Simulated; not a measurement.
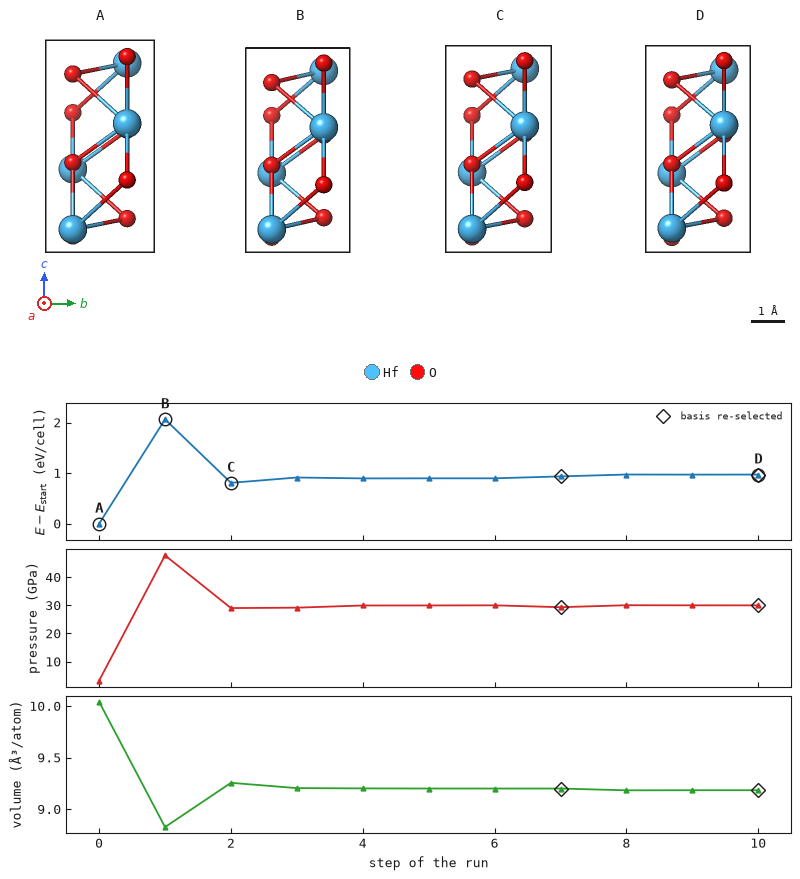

Frames of a relaxation of crystalline HfO$_{2}$ (set up in Pnma), marked on the history of the run. Style: ball-and-stick. Shown: the cell of the calculation, along the a axis.

The run lets cell and atoms move.

These are results of Kohn-Sham DFT of a periodic cell, PBE, built-in PAW, not measurements.

Input file:
```yaml
crystal:
  lattice:
    - [5.556395, 0.0, 0.0]
    - [0.0, 3.333597, 0.0]
    - [0.0, 0.0, 6.504995]
  atoms:
    - { symbol: Hf, position: [0.748682, 0.75, 0.607871] }
    - { symbol: Hf, position: [0.251318, 0.25, 0.392129] }
    - { symbol: Hf, position: [0.248682, 0.75, 0.892129] }
    - { symbol: Hf, position: [0.751318, 0.25, 0.107871] }
    - { symbol: O, position: [0.639499, 0.25, 0.4234] }
    - { symbol: O, position: [0.360501, 0.75, 0.5766] }
    - { symbol: O, position: [0.139499, 0.25, 0.0766] }
    - { symbol: O, position: [0.860501, 0.75, 0.9234] }
    - { symbol: O, position: [0.520794, 0.25, 0.841453] }
    - { symbol: O, position: [0.479206, 0.75, 0.158547] }
    - { symbol: O, position: [0.020794, 0.25, 0.658547] }
    - { symbol: O, position: [0.979206, 0.75, 0.341453] }
hamiltonian:
  xc: pbe
  pseudopotentials: { kind: paw }
kpoints:
  mp_grid: { grid: [4, 6, 3] }
scf:
  occupations: { method: fermi_dirac, width: 0.05 }
output:
  forces: true
  stress: true
  eigenvalues: true
relax:
  f_tol: 0.01
  max_steps: 40
  cell: { stress_tol: 0.05, p_target: 30.0 }
```

Launched with:
```bash
dft run input.yaml --threads 4 --pin off --max-ram 11264MiB --backend cpu --events-out ev --progress --plain --runs-dir out
```

### What happens along the run?

The largest moves relative to the cell, 0.060 Å, are those of Hf atoms. Largest moves by element: Hf 0.060 Å, O 0.053 Å. The drawn cell changes as follows: a 5.556 → 5.423 Å (−2.4 %), b 3.334 → 3.207 Å (−3.8 %), c 6.505 → 6.337 Å (−2.6 %); the volume changes by −8.5 %. Among the contacts that change: Hf–O 2.587 → 2.425 Å, Hf–Hf 3.337 → 3.195 Å, Hf–Hf 3.519 → 3.437 Å, Hf–O 2.144 → 2.068 Å. Bond angles that change, for instance: Hf–O–Hf 94.3° → 91.5°, Hf–O–Hf 80.2° → 82.8°. The space group stays Pnma (No. 62). Over 8 accepted moves (10 points after the start) the energy rises by 0.971 eV per cell of the calculation. With the target pressure of 30 GPa, the enthalpy E + pV changes by −0.954 eV per cell of the calculation. Largest force component: 0.059 eV/Å at the start, 0.00045 eV/Å at the end. Pressure: 3.26 GPa at the start and 29.99 GPa at the end. At 2 points the geometry stayed and the basis and grid were re-selected for the new cell (energy shift of 38.0 meV per cell of the calculation at most each time). The run took 63 s on 4 threads of Arm Neoverse V1, with other jobs on the host, peak memory 0.67 GiB. Energy changes below include the shifts from bases selected anew. From step 0 to 1: O atoms move most (0.08 Å), volume −12.1 %, energy +2.063 eV per cell of the calculation. From step 1 to 2: O atoms move most (0.05 Å), volume +4.9 %, energy −1.255 eV per cell of the calculation. From step 2 to 10: Hf atoms move most (0.03 Å), volume −0.8 %, energy +0.164 eV per cell of the calculation.

```tsv
step	E − E(0), meV/atom	largest force component, eV/Å	pressure, GPa	volume, Å³/atom	note
0	0.00	0.0595	3.26	10.041	
1	171.90	0.7557	47.75	8.827	
2	67.30	0.2427	29.03	9.256	
3	76.08	0.2452	29.17	9.205	
4	74.60	0.0594	29.95	9.202	
5	74.73	0.0307	29.96	9.201	
6	74.74	0.0012	30.00	9.200	
7	77.91	0.0026	29.34	9.200	same geometry, new basis
8	81.00	0.0029	30.04	9.183	
9	80.83	0.0004	30.00	9.184	
10	80.93	0.0005	29.99	9.184	same geometry, new basis
```
